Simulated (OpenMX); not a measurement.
# NaBi: 7 runs along one coordinate

System: NaBi (2 atoms in the cell).
Method: Kohn-Sham DFT of a periodic cell, LDA, OpenMX 2013 LDA set, no spin polarisation (OpenMX 3.8.5).

The 7 runs differ only in the geometry, by an even scaling of the cell at fixed fractional positions. The structure derives from a Materials Project entry.

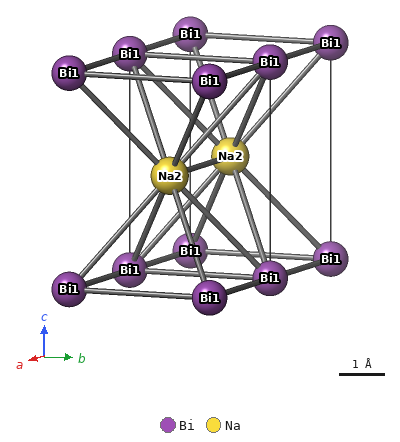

Figure 1. The structure of run 4 (ball-and-stick view of the cell of the calculation, repeated 2 × 1 × 1, seen slightly off an axis; atoms are numbered from 1 in the order of the input). An atom can appear more than once, as a periodic image.

## Input of run 4
```
System.CurrrentDirectory             ./
System.Name                          NaBi
DATA.PATH                            ./DFT_DATA13
level.of.stdout                      1
level.of.fileout                     0
Species.Number                       2
<Definition.of.Atomic.Species
  Bi  Bi8.0-s3p2d2f1         Bi_CA13
  Na  Na9.0-s3p2d1           Na_CA13
Definition.of.Atomic.Species>

Atoms.Number                         2
Atoms.SpeciesAndCoordinates.Unit     FRAC
<Atoms.SpeciesAndCoordinates
    1  Bi    0.0000000000    0.0000000000    0.0000000000   7.500  7.500
    2  Na    0.5000000000    0.5000000000    0.5000000000   4.500  4.500
Atoms.SpeciesAndCoordinates>

Atoms.UnitVectors.Unit               Ang
<Atoms.UnitVectors
     3.4052036200    0.0000000000    0.0000000000
     0.0000000000    3.4052036200    0.0000000000
     0.0000000000    0.0000000000    4.8671386200
Atoms.UnitVectors>

scf.XcType                           LDA
scf.SpinPolarization                 off
scf.ElectronicTemperature            580.226
scf.energycutoff                     500.0
scf.maxIter                          100
scf.EigenvalueSolver                 band
scf.Kgrid                            9 9 7
scf.Mixing.Type                      rmm-diisk
scf.Init.Mixing.Weight               0.05
scf.Min.Mixing.Weight                0.001
scf.Max.Mixing.Weight                0.3
scf.Mixing.History                   25
scf.Mixing.StartPulay                8
scf.criterion                        1.0e-8
scf.stress.tensor                    on
MD.Type                              nomd
Band.dispersion                      on
Band.Nkpath                          9
<Band.kpath
    9   0.000000  0.000000  0.000000    0.000000  0.500000  0.000000  G X
    9   0.000000  0.500000  0.000000    0.500000  0.500000  0.000000  X M
   13   0.500000  0.500000  0.000000    0.000000  0.000000  0.000000  M G
    6   0.000000  0.000000  0.000000    0.000000  0.000000  0.500000  G Z
    9   0.000000  0.000000  0.500000    0.000000  0.500000  0.500000  Z R
    9   0.000000  0.500000  0.500000    0.500000  0.500000  0.500000  R A
   13   0.500000  0.500000  0.500000    0.000000  0.000000  0.500000  A Z
    6   0.000000  0.500000  0.000000    0.000000  0.500000  0.500000  X R
    6   0.500000  0.500000  0.000000    0.500000  0.500000  0.500000  M A
Band.kpath>
```

Command:
```bash
openmx NaBi.dat -nt 1 > NaBi.std
```

Run 6 has the same physical settings and fractional positions; its lattice vectors (Å) are:
```
   3.450014    0.000000    0.000000
   0.000000    3.450014    0.000000
   0.000000    0.000000    4.931187
```

## Results, with one run withheld

| run | volume per atom (Å³) | free energy per atom, from the lowest run given (meV) |
| --- | --- | --- |
| 1 | 26.525 | 0.00 |
| 2 | 27.090 | 0.50 |
| 3 | 27.654 | 3.64 |
| 4 | 28.218 | 8.98 |
| 5 | 28.783 | 16.22 |
| 6 | 29.347 | ? |
| 7 | 29.911 | 36.05 |

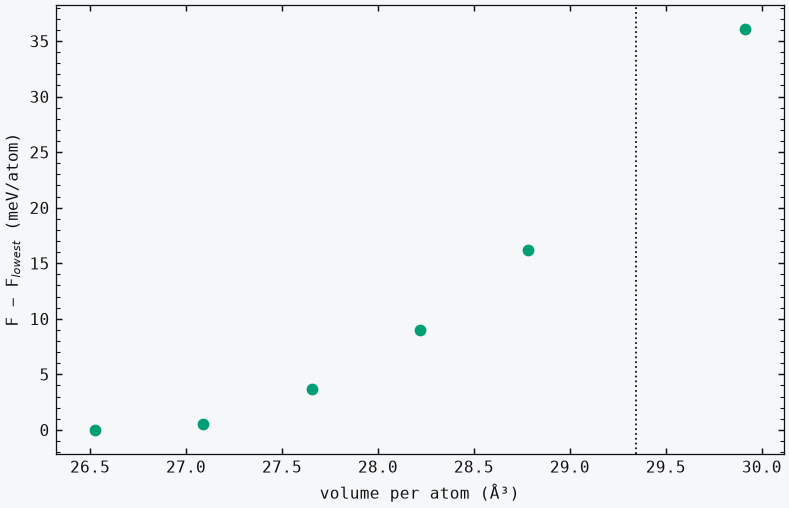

Figure 2. Free energy per atom of the runs given; the dotted line marks run 6.

What should run 6 give?

A cubic polynomial in V^(−2/3) (the Birch–Murnaghan form), fitted to the 6 runs given, misses them by at most 0.04 meV per atom. With x = V^(−2/3) − 0.10847 Å⁻², it reads F = 6.5534 − 3798.6 x + 5.3584e+05 x² + 1.1043e+06 x³ (meV per atom). At run 6 it gives 25.36 meV per atom, and the run itself gives 25.36. The fit has its minimum at 26.688 Å³ per atom, where V d²F/dV² gives 36.6 GPa. Cell shape and fractional positions are held, so this is the stiffness under even scaling; the relaxed bulk modulus wasn't computed.

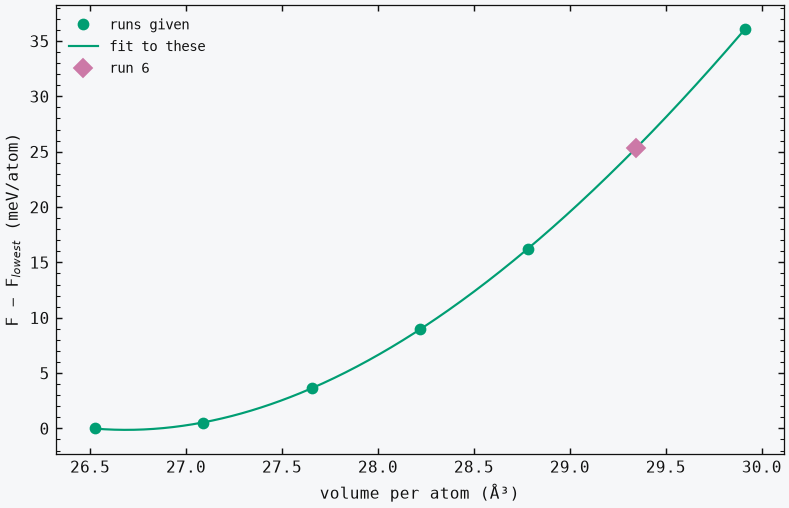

Figure 3. The fit and the withheld run.

## Some lines of the output (run 6)
```
[...]
  Cell_Volume =    396.086221382639 (Bohr^3)
        Total energy (Hartree) at MD = 1
   kloop=0
   kloop=1
   kloop=283
```

Notes: Points of doubt noted for this run: few d functions beyond semicore. Spin–orbit coupling is left out, which matters for Bi. With a small basis of atomic orbitals these values can differ much from converged plane-wave results.

Wall-clock times with 2 atoms in the input: LDA single point (6 runs), 4.6 to 7.1 min each; LDA band structure, 5.4 min. They ran on one thread of Intel Xeon Platinum 8375C (Ice Lake). The times give a sense of scale, and aren't a controlled comparison. The hosts were shared with other jobs, which can slow a run.
